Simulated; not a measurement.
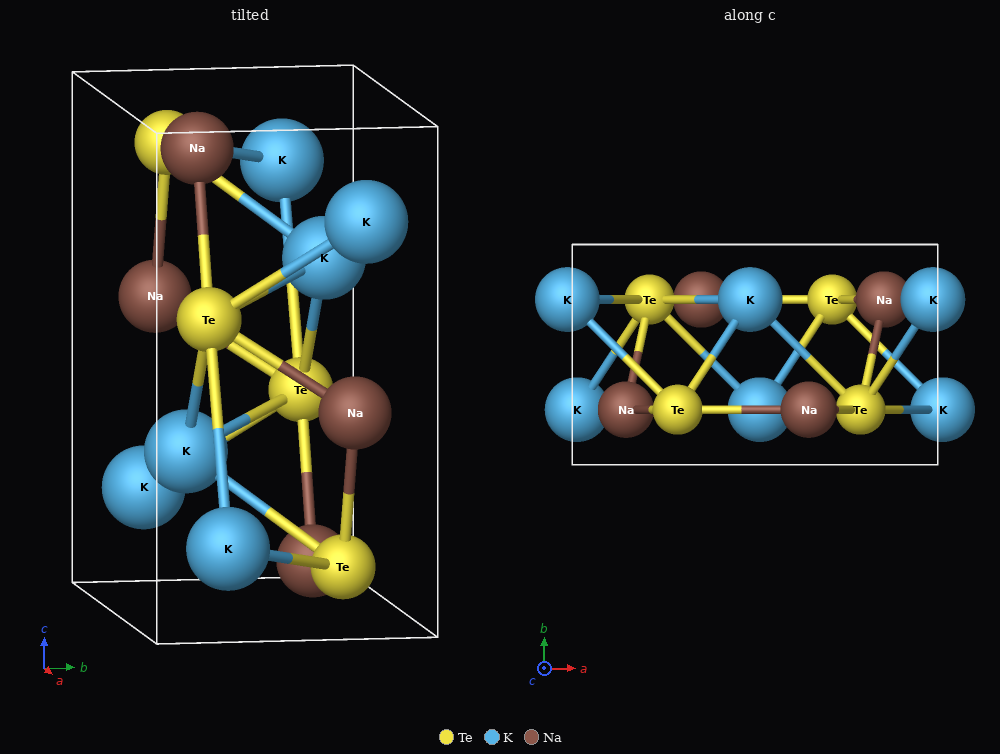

The image is a ball-and-stick drawing of a crystal, viewed slightly off an axis and along the c axis. One conventional unit cell is framed, with atoms on its boundary repeated. Cell: a = 8.44 Å, b = 5.09 Å, c = 9.18 Å, α = 90.00°, β = 90.00°, γ = 90.00°.

Shown is a structure as deposited in the Crystallography Open Database, scaled to 97.3 % of the listed volume, as it stood before any relaxation. A calculation with the program used it as input.

Q: Summary of the structure:

A: Chemical formula KNaTe. The symmetry is that of Pnma (No. 62), on a primitive orthorhombic lattice. With Z = 4, the cell contains 4 K, 4 Na, 4 Te. The neighbours of Te are six K and four Na (about 3.5 to 4.3 Å to K, 3.0 to 3.2 Å to Na). About every Na there are four Te in a distorted tetrahedral arrangement at about 3.0 to 3.2 Å. The bonds build a three-dimensional framework.

Electronic-structure method: unnamed code, DFT, PAW plane waves, PBE. Parameters: a cutoff energy of 420 eV, the zone sampled with 3×5×3 points, Gaussian smearing of 0.18 eV, no spin polarisation.

Q: What does the calculation say: metal or gapped?

A: A semiconductor at this level, with a gap of 2.11 eV on the k-mesh.

Q: Predict the Bader charges.

A: K +0.75 e; Na +0.78 e; Te -1.53 e.

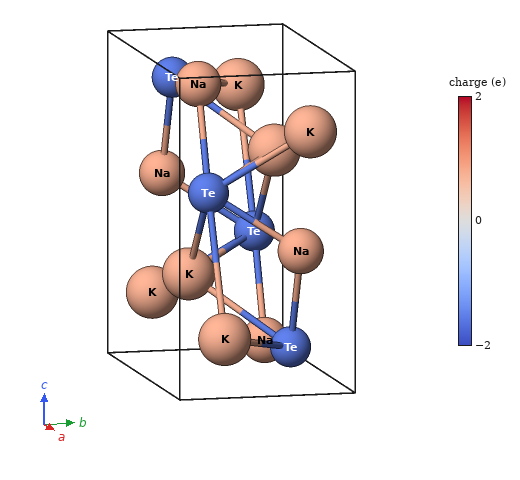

The atoms coloured by those charges. The run's cell of 12 atoms is drawn.

Q: Is this the optimised geometry for these settings?

A: No. The largest force is 0.32 eV/Å, on Te. The pressure is 1.3 GPa, so the cell would expand.

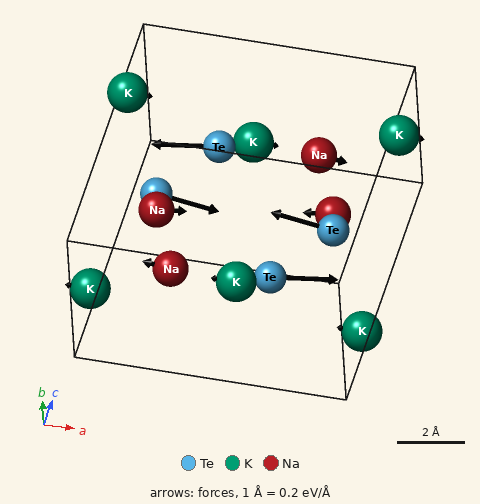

The forces as arrows. The run's cell of 12 atoms is drawn.

The run behind this (12 atoms in its input) took 1.7 min of wall time on one thread (processor not recorded). The program was a development build.
